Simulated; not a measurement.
## WSi2: 5 runs along one coordinate

System: WSi2 (3 atoms in the cell).
Method: Kohn-Sham DFT of a periodic cell, PBE, built-in PAW, no spin polarisation.

The 5 runs differ only in the geometry, by a strain of the cell at fixed fractional positions. Against run 3, the strain is εxy = η. The structure derives from an entry of the Crystallography Open Database.

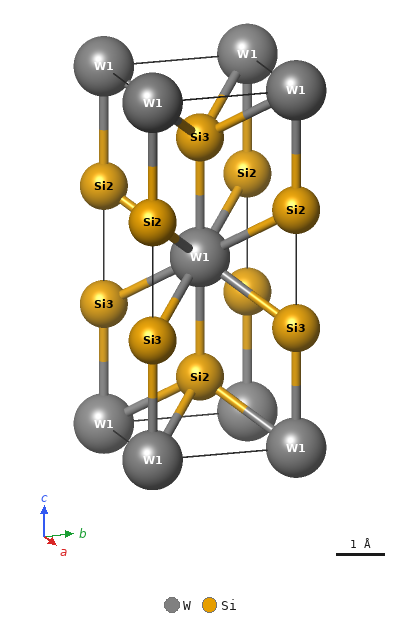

Figure 1. The structure of run 3 (ball-and-stick view of the cell 2 times as large as that of the calculation, set on its symmetry axes, seen slightly off an axis; atoms are numbered from 1 in the order of the input). An atom can appear more than once, as a periodic image.

### Input of run 3
```yaml
crystal:
  lattice:
    - [-1.6069, 1.6069, 3.91495]
    - [1.6069, -1.6069, 3.91495]
    - [1.6069, 1.6069, -3.91495]
  atoms:
    - { symbol: W, position: [0.0, 0.0, 0.0] }
    - { symbol: Si, position: [0.6653, 0.6653, 0.0] }
    - { symbol: Si, position: [0.3347, 0.3347, 0.0] }
hamiltonian:
  xc: pbe
  pseudopotentials: { kind: paw }
kpoints:
  mp_grid: { grid: [10, 10, 10] }
scf:
  occupations: { method: fermi_dirac, width: 0.05 }
output:
  forces: true
  stress: true
  eigenvalues: true
  write_density: true
  write_potential: true
  elf: true
  volumetric_format: npy
```

Command:
```bash
dft run input.yaml --threads 2 --pin off --max-ram 5632MiB --backend cpu --events-out ev --progress --plain --runs-dir out
```

Lattice vectors (Å) and fractional positions of run 3:
```
  -1.606900    1.606900    3.914950
   1.606900   -1.606900    3.914950
   1.606900    1.606900   -3.914950
W   0.000000  0.000000  0.000000
Si  0.665300  0.665300 -0.000000
Si  0.334700  0.334700  0.000000
```

Run 4 differs from it as follows:
```diff
-    - [-1.6069, 1.6069, 3.91495]
-    - [1.6069, -1.6069, 3.91495]
-    - [1.6069, 1.6069, -3.91495]
+    - [-1.5988655, 1.5988655, 3.91495]
+    - [1.5988655, -1.5988655, 3.91495]
+    - [1.6149345, 1.6149345, -3.91495]
```

### Results, with one run withheld

| run | strain parameter η (%) | free energy per atom, from the lowest run given (meV) | pressure (GPa) |
| --- | --- | --- | --- |
| 1 | −2.0000 | 14.20 | 3.80 |
| 2 | −1.0000 | 3.54 | 3.42 |
| 3 | 0.0000 | 0.00 | 3.30 |
| 4 | 0.5000 | ? | ? |
| 5 | 2.0000 | 14.20 | 3.80 |

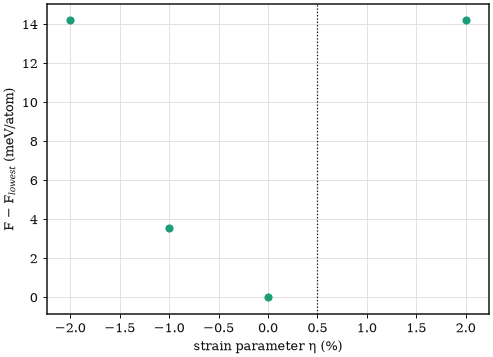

Figure 2. Free energy per atom of the runs given; the dotted line marks run 4.

What should run 4 give?

A quadratic polynomial in the coordinate, fitted to the 4 runs given, misses them by at most 0.01 meV per atom. With x = η + 0.2500, it reads F = 0.21739 − 1.7747 x + 3.5509 x² (meV per atom). At run 4 it gives 0.88 meV per atom, and the run itself gives 0.88. The fit has its minimum at η = −0.0001 %.

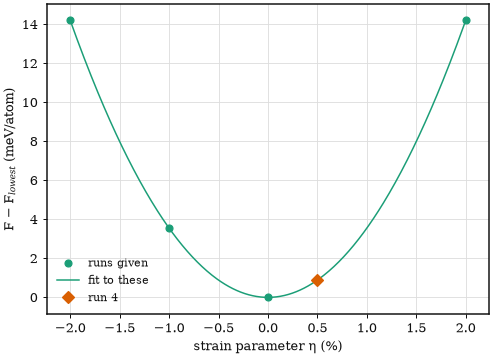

Figure 3. The fit and the withheld run.

### Output, shortened to warnings, some set-up lines, iterations and results (run 4)
```
Basis set: ecut = 420 eV, 789 PW (Γ), exchange–correlation on 64×64×64 points (8 copies of the dense FFT grid, shifted against one another)
Symmetry: 8 space group operations
k-points: 171 of 1000
Initial density: superposition of atomic densities (neutral atoms: chi_scale 0, normalization atom), corrected by the library's trained network
[...]
SCF iter   1: F=—  HF=-11657.450394 eV  |F-HF|=—  |Δ(HF+E_count)|=         —  Δρ=3.35e-3  dr2=1.83e-3  ethr=1.77e-3  ⟨swp⟩=5.4  Hψ=15028  notcnv=0
SCF iter   2: F=—  HF=-11657.450727 eV  |F-HF|=—  |Δ(HF+E_count)|=   3.33e-4  Δρ=1.92e-3  dr2=6.99e-4  ethr=8.30e-6  ⟨swp⟩=1.1  Hψ=3949  notcnv=0
SCF iter   3: F=—  HF=-11657.450858 eV  |F-HF|=—  |Δ(HF+E_count)|=   1.31e-4  Δρ=2.12e-4  dr2=2.19e-5  ethr=3.18e-6  ⟨swp⟩=2.5  Hψ=3724  notcnv=0
SCF iter   4: F=—  HF=-11657.450859 eV  |F-HF|=—  |Δ(HF+E_count)|=   1.02e-6  Δρ=8.31e-5  dr2=1.81e-6  ethr=9.96e-8  ⟨swp⟩=2.6  Hψ=3646  notcnv=0
SCF iter   5: F=-11657.450859 eV  HF=-11657.450859 eV  |F-HF|=5.40e-8  |Δ(HF+E_count)|=   6.99e-8  Δρ=1.28e-5  dr2=9.32e-8  ethr=8.21e-9  ⟨swp⟩=2.1  Hψ=3584  notcnv=0
SCF iter   6: F=-11657.450859 eV  HF=-11657.450859 eV  |F-HF|=1.35e-9  |Δ(HF+E_count)|=   9.82e-9  Δρ=2.57e-6  dr2=2.99e-9  ethr=4.23e-10  ⟨swp⟩=6.2  Hψ=14548  notcnv=0
SCF 1 converged in 6 iterations: F = -11657.450859 eV  dr2 = 2.99e-9
SCF converged after 6 iterations
Free energy (F): -11657.450859 eV
Harris-Foulkes:  -11657.450859 eV  (|F-HF|=1.35e-9)
Internal energy: -11657.447541 eV  (E = F + TS)
E sigma→0 (E₀):  -11657.449200 eV
Entropy (-TS):   -0.003318 eV (-1.106 meV/atom)
Fermi energy:    16.744712 eV
--- Per-component energies (eV) ---
  E_band       = -80.153283
  E_kinetic    = 541.611348
  E_local      = -946.625555  (includes V_loc(G=0)·N_el)
  E_nonlocal   = 50.704351
  E_hartree    = 371.783725
  E_xc         = -382.071443
  E_vxc        = -338.781600  (∫ρ·V_xc dr)
  E_paw        = -9588.369298  (= ΣΔE_a)
  E_vpaw       = -130.630578  (= ΣTr[D̂ρ^β])
  E_aug_tail   = -0.000064  (compensation charges beyond the density's cutoff)
  E_ewald      = -1704.480605
  E_smearing   = -0.003318  (= −TS)
  E_closure    = -0.000000  (closes the sum)
  Σ components = -11657.450859   (vs F -11657.450859, Δ=0.00e0)
--- Forces (eV/Å), atoms counted from 1 ---
  atom   1  W     -0.00000000    -0.00000000    -0.00000000
  atom   2  Si    -0.00000000     0.00000000     0.04532381
  atom   3  Si     0.00000000     0.00000000    -0.04532381
  max |Σ_I F_I| component: 6.94e-18 eV/Å
--- Stress (GPa, compression-positive) ---
        3.227840      -2.083345      -0.000000
       -2.083345       3.227840       0.000000
       -0.000000       0.000000       3.537384
  P = ⅓ Tr σ = 3.3310 GPa (33.310 kbar)
```

Notes: Spin–orbit coupling is left out, which matters for W.

Time and hardware: 5 timed runs behind this (PBE single point; inputs of 3 atoms) needed 2.9 to 4.8 s of wall time each (median 4.5 s), on 2 threads of Arm Neoverse V1. The hosts were shared, and the program was a development build.
